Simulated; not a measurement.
# What a change does: geometry relaxation on Ti

System: Ti (P6/mmm, 3 atoms in the cell).
Method of run A: DFT, PBE, plane waves, PAW, Ueff = 4 eV on Ti d, no spin polarisation.

The structure derives from an entry of the Crystallography Open Database. Text and figures count atoms from 1; the logs count them from 0 in places.

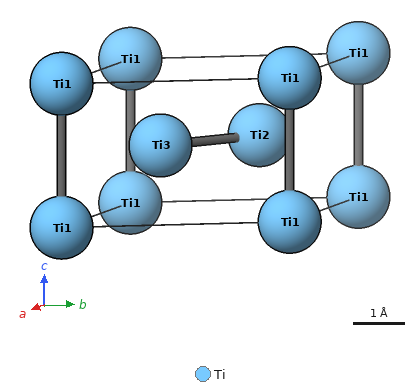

Figure 1. The structure as given in the input (ball-and-stick view of the cell of the calculation, seen slightly off an axis; atoms are numbered from 1 in the order of the input).

## The input, run A
```yaml
crystal:
  lattice:
    - [4.6251394212, 0.0, 0.0]
    - [-2.3125697106, 4.0054882348, 0.0]
    - [0.0, 0.0, 2.8594416804]
  atoms:
    - { symbol: Ti, position: [0.0, 0.0, 0.0] }
    - { symbol: Ti, position: [0.3333333333, 0.6666666667, 0.5] }
    - { symbol: Ti, position: [0.6666666667, 0.3333333333, 0.5] }
basis:
  ecutwfc: 420
kpoints:
  mp_grid: { grid: [12, 12, 14] }
hamiltonian:
  xc: pbe
  hubbard: { sites: [{ species: Ti, l: d, u_eff: 4.0 }], double_counting: amf }
scf:
  occupations: { method: gaussian, width: 0.1 }
output:
  forces: true
  eigenvalues: true
  stress: true
relax:
  adjacent_minimum: "off"
  f_tol: 0.01
  max_steps: 30
  cell: { stress_tol: 0.1, fix: [volume] }
```

Launched with:
```bash
dft run input.yaml --threads 1 --pin off --max-ram 2560MiB --backend cpu --events-out ev --progress --plain --runs-dir out
```

Hardware: 1 thread of Arm Neoverse V1, 24 GiB of memory available, shared host.

## Output, shortened to warnings, some set-up lines, iterations and results (run A)
```
Basis set: ecut = 420 eV, 1023 PW (Γ), exchange–correlation on 64×64×40 points (8 copies of the dense FFT grid, shifted against one another)
Symmetry: 24 space group operations
k-points: 152 of 2016
Initial density: superposition of atomic densities (chi_scale 0.1, normalization cell)
[...]
SCF iter   1: F=—  HF=-7499.653369 eV  |F-HF|=—  |Δ(HF+E_count)|=         —  Δρ=5.95e-2  dr2=2.22e0  ethr=3.10e-3  ⟨swp⟩=4.0  Hψ=11482  notcnv=0
SCF iter   2: F=—  HF=-7499.149029 eV  |F-HF|=—  |Δ(HF+E_count)|=   5.04e-1  Δρ=2.92e-2  dr2=6.79e-1  ethr=3.10e-3  ⟨swp⟩=2.5  Hψ=7643  notcnv=0
SCF iter   3: F=—  HF=-7500.178326 eV  |F-HF|=—  |Δ(HF+E_count)|=    1.03e0  Δρ=1.05e-1  dr2=1.26e1  ethr=1.89e-3  ⟨swp⟩=3.2  Hψ=9228  notcnv=0  recentre
SCF iter   4: F=—  HF=-7499.073164 eV  |F-HF|=—  |Δ(HF+E_count)|=    1.11e0  Δρ=9.71e-3  dr2=5.00e-2  ethr=1.89e-3  ⟨swp⟩=3.5  Hψ=9077  notcnv=0
SCF iter   5: F=—  HF=-7499.080211 eV  |F-HF|=—  |Δ(HF+E_count)|=   7.05e-3  Δρ=3.64e-3  dr2=8.08e-3  ethr=1.39e-4  ⟨swp⟩=2.0  Hψ=4797  notcnv=0
[... 33 lines ...]
SCF iter   4: F=—  HF=-7499.090753 eV  |F-HF|=—  |Δ(HF+E_count)|=   4.17e-8  Δρ=4.16e-6  dr2=1.65e-8  ethr=8.74e-11  ⟨swp⟩=2.6  Hψ=5446  notcnv=0
SCF iter   5: F=—  HF=-7499.090753 eV  |F-HF|=—  |Δ(HF+E_count)|=  9.79e-10  Δρ=1.72e-6  dr2=3.10e-10  ethr=4.59e-11  ⟨swp⟩=2.0  Hψ=4108  notcnv=0
SCF iter   6: F=-7499.090753 eV  HF=-7499.090753 eV  |F-HF|=6.09e-11  |Δ(HF+E_count)|=   1.21e-9  Δρ=3.34e-7  dr2=8.12e-12  ethr=1.00e-12  ⟨swp⟩=4.0  Hψ=10162  notcnv=0
SCF 4 converged in 6 iterations: F = -7499.090753 eV  dr2 = 8.12e-12
relax step   4: F+E_penalty+E_count = -7499.09075303 eV  Δ(F+E_penalty+E_count) = -1.861e-6 eV  max|allowed force component| = 3.084e-17 eV/Å  Δτ_max = 0.0000 Å  P = -2.499 …
basis re-selected at this cell: Δ(F+E_penalty+E_count) = -1.861e-6 eV, ΔP = -0.000 GPa vs the last step (what re-selecting the basis moved, of the pressure what is left beyond the Pulay correction that the steps carried, after the strain that the cell walked since its last selection, with what the …
SCF converged after 6 iterations
Free energy (F): -7499.090753 eV
Harris-Foulkes:  -7499.090753 eV  (|F-HF|=6.09e-11)
Internal energy: -7499.078420 eV  (E = F + TS)
E sigma→0 (E₀):  -7499.084587 eV
Entropy (-TS):   -0.012333 eV (-4.111 meV/atom)
Fermi energy:    12.995441 eV
--- Per-component energies (eV) ---
  E_band       = -483.935456
  E_kinetic    = 815.733167
  E_local      = -2474.812751  (includes V_loc(G=0)·N_el)
  E_nonlocal   = 24.347359
  E_hartree    = 1014.401108
  E_xc         = -291.927643
  E_vxc        = -365.169065  (∫ρ·V_xc dr)
  E_hubbard    = -0.161016  (on-site DFT+U / exact-exchange correction)
  E_vhub       = -0.322031  (the Hubbard potential's part of the band-sum identity)
  E_paw        = -3142.693784  (= ΣΔE_a)
  E_vpaw       = -512.514742  (= ΣTr[D̂ρ^β])
  E_aug_tail   = 0.000370  (compensation charges beyond the density's cutoff)
  E_ewald      = -3443.965231
  E_smearing   = -0.012333  (= −TS)
  E_closure    = -0.000000  (closes the sum)
  Σ components = -7499.090753   (vs F -7499.090753, Δ=0.00e0)
DFT+U double counting: amf (around mean field; hamiltonian.hubbard.double_counting)
--- Forces (eV/Å), atoms counted from 1 ---
  atom   1  Ti     0.00000000     0.00000000     0.00000000
  atom   2  Ti     0.00000000     0.00000000     0.00000000
  atom   3  Ti     0.00000000     0.00000000     0.00000000
  max |Σ_I F_I| component: 9.25e-17 eV/Å
--- Stress (GPa, compression-positive) ---
       -2.497127       0.000000       0.000000
       -0.000000      -2.497127       0.000000
        0.000000       0.000000      -2.503919
  P = ⅓ Tr σ = -2.4994 GPa (-24.994 kbar)
Occupation matrices written to [file]
--- Relaxed structure (3 steps of the walk, 3 accepted, 1 SCFs on fresh bases) ---
  F+E_penalty+E_count = -7499.09075303 eV   max|allowed force component| = 3.084e-17 eV/Å   (the final SCF, on the basis selected at the relaxed cell)
  cell:  # Å, volume = 52.9738 Å³
    - [4.63741931834897, 2.5299204202483763e-33, 0.0]
    - [-2.318709659174485, 4.016122937690923, 0.0]
[...]
```

The input of run B differs as follows (lines with − go, lines with + come):
```diff
-  hubbard: { sites: [{ species: Ti, l: d, u_eff: 4.0 }], double_counting: amf }
+  write_density: true
+  write_potential: true
+  elf: true
+  volumetric_format: npy
```

How does run B compare with run A?

The total energies belong to different models, so their difference says nothing on which is more stable or more accurate. The pressure goes from −2.50 to −3.13 GPa. The SCF takes 20 iterations over all geometry steps against 35. On the same kind of shared host run B took about 0.49 times as long. The two runs start from different initial densities, which also moves the count.

## Output, shortened to warnings, some set-up lines, iterations and results (run B)
```
Basis set: ecut = 420 eV, 1023 PW (Γ), exchange–correlation on 64×64×40 points (8 copies of the dense FFT grid, shifted against one another)
Symmetry: 24 space group operations
k-points: 152 of 2016
Initial density: superposition of atomic densities (neutral atoms: chi_scale 0, normalization atom), corrected by the library's trained network
[...]
SCF iter   1: F=—  HF=-7499.020358 eV  |F-HF|=—  |Δ(HF+E_count)|=         —  Δρ=1.12e-2  dr2=9.85e-2  ethr=1.77e-3  ⟨swp⟩=3.9  Hψ=11164  notcnv=0
SCF iter   2: F=—  HF=-7499.012759 eV  |F-HF|=—  |Δ(HF+E_count)|=   7.60e-3  Δρ=7.27e-3  dr2=4.81e-2  ethr=2.74e-4  ⟨swp⟩=1.0  Hψ=4560  notcnv=0
SCF iter   3: F=—  HF=-7499.008405 eV  |F-HF|=—  |Δ(HF+E_count)|=   4.35e-3  Δρ=1.10e-3  dr2=1.26e-3  ethr=1.34e-4  ⟨swp⟩=2.0  Hψ=4317  notcnv=0
SCF iter   4: F=—  HF=-7499.008337 eV  |F-HF|=—  |Δ(HF+E_count)|=   6.73e-5  Δρ=2.92e-4  dr2=8.71e-5  ethr=3.51e-6  ⟨swp⟩=2.0  Hψ=4036  notcnv=0
SCF iter   5: F=—  HF=-7499.008287 eV  |F-HF|=—  |Δ(HF+E_count)|=   5.02e-5  Δρ=6.51e-5  dr2=2.04e-6  ethr=2.42e-7  ⟨swp⟩=1.8  Hψ=3668  notcnv=0
[... 16 lines ...]
SCF iter   5: F=-7499.008302 eV  HF=-7499.008302 eV  |F-HF|=5.46e-12  |Δ(HF+E_count)|=  9.09e-13  Δρ=6.64e-8  dr2=2.80e-12  ethr=1.00e-12  ⟨swp⟩=1.0  Hψ=3344  notcnv=0
SCF iter   6: F=-7499.008302 eV  HF=-7499.008302 eV  |F-HF|=9.09e-13  |Δ(HF+E_count)|=    0.00e0  Δρ=2.91e-8  dr2=4.18e-13  ethr=1.00e-12  ⟨swp⟩=1.0  Hψ=3344  notcnv=0
SCF iter   7: F=-7499.008302 eV  HF=-7499.008302 eV  |F-HF|=9.09e-13  |Δ(HF+E_count)|=  9.09e-13  Δρ=2.64e-9  dr2=3.67e-15  ethr=1.00e-12  ⟨swp⟩=2.9  Hψ=10465  notcnv=0
SCF 3 converged in 7 iterations: F = -7499.008302 eV  dr2 = 3.67e-15
relax step   3: F+E_penalty+E_count = -7499.00830208 eV  Δ(F+E_penalty+E_count) = -8.863e-7 eV  max|allowed force component| = 2.097e-16 eV/Å  Δτ_max = 0.0000 Å  P = -3.129 …
basis re-selected at this cell: Δ(F+E_penalty+E_count) = -8.863e-7 eV, ΔP = -0.000 GPa vs the last step (what re-selecting the basis moved, of the pressure what is left beyond the Pulay correction that the steps carried, after the strain that the cell walked since its last selection, with what the …
SCF converged after 7 iterations
Free energy (F): -7499.008302 eV
Harris-Foulkes:  -7499.008302 eV  (|F-HF|=9.09e-13)
Internal energy: -7498.994936 eV  (E = F + TS)
E sigma→0 (E₀):  -7499.001619 eV
Entropy (-TS):   -0.013366 eV (-4.455 meV/atom)
Fermi energy:    13.000224 eV
--- Per-component energies (eV) ---
  E_band       = -483.913385
  E_kinetic    = 815.636020
  E_local      = -2475.142135  (includes V_loc(G=0)·N_el)
  E_nonlocal   = 24.324210
  E_hartree    = 1014.468843
  E_xc         = -291.906799
  E_vxc        = -365.145264  (∫ρ·V_xc dr)
  E_paw        = -3142.677589  (= ΣΔE_a)
  E_vpaw       = -512.524267  (= ΣTr[D̂ρ^β])
  E_aug_tail   = 0.000362  (compensation charges beyond the density's cutoff)
  E_ewald      = -3443.697848
  E_smearing   = -0.013366  (= −TS)
  E_closure    = 0.000000  (closes the sum)
  Σ components = -7499.008302   (vs F -7499.008302, Δ=0.00e0)
--- Forces (eV/Å), atoms counted from 1 ---
  atom   1  Ti    -0.00000000     0.00000000    -0.00000000
  atom   2  Ti    -0.00000000     0.00000000     0.00000000
  atom   3  Ti    -0.00000000    -0.00000000    -0.00000000
  max |Σ_I F_I| component: 9.25e-17 eV/Å
--- Stress (GPa, compression-positive) ---
       -3.154562       0.000000      -0.000000
        0.000000      -3.154562      -0.000000
       -0.000000      -0.000000      -3.077806
  P = ⅓ Tr σ = -3.1290 GPa (-31.290 kbar)
--- Relaxed structure (2 steps of the walk, 2 accepted, 1 SCFs on fresh bases) ---
  F+E_penalty+E_count = -7499.00830208 eV   max|allowed force component| = 2.097e-16 eV/Å   (the final SCF, on the basis selected at the relaxed cell)
  cell:  # Å, volume = 52.9738 Å³
    - [4.627260744074403, 0.0, 0.0]
    - [-2.3136303720372013, 4.007325354302917, 0.0]
    - [0.0, 0.0, 2.8568205146677097]
  atoms:
    - { symbol: Ti, position: [-3.412688047881916e-36, -8.547960338367198e-35, 0.0] }
    - { symbol: Ti, position: [0.33333333333333337, 0.6666666666666667, 0.5000000000000001] }
[...]
```

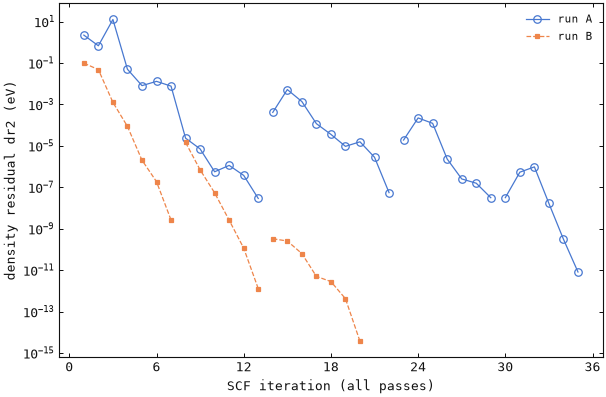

Figure 2. Convergence of the two runs: density residual dr2 against the SCF iteration. A break in a curve parts two SCF passes. Run A takes 35 iterations in all, and run B takes 20.

## The two runs side by side

| quantity | run A | run B |
| --- | --- | --- |
| outcome | converged | converged |
| free energy per atom (eV) | −2499.6969 | −2499.6694 |
| energy per atom, smearing taken to zero (eV) | −2499.6949 | −2499.6672 |
| gap on the mesh (eV) | 0.00 | 0.00 |
| pressure (GPa) | −2.50 | −3.13 |
| largest force (eV/Å) | 0.000 | 0.000 |
| SCF iterations | 35 | 20 |
| irreducible k-points | 152 | 152 |
| wall time (shared host) | 68 s | 33 s |
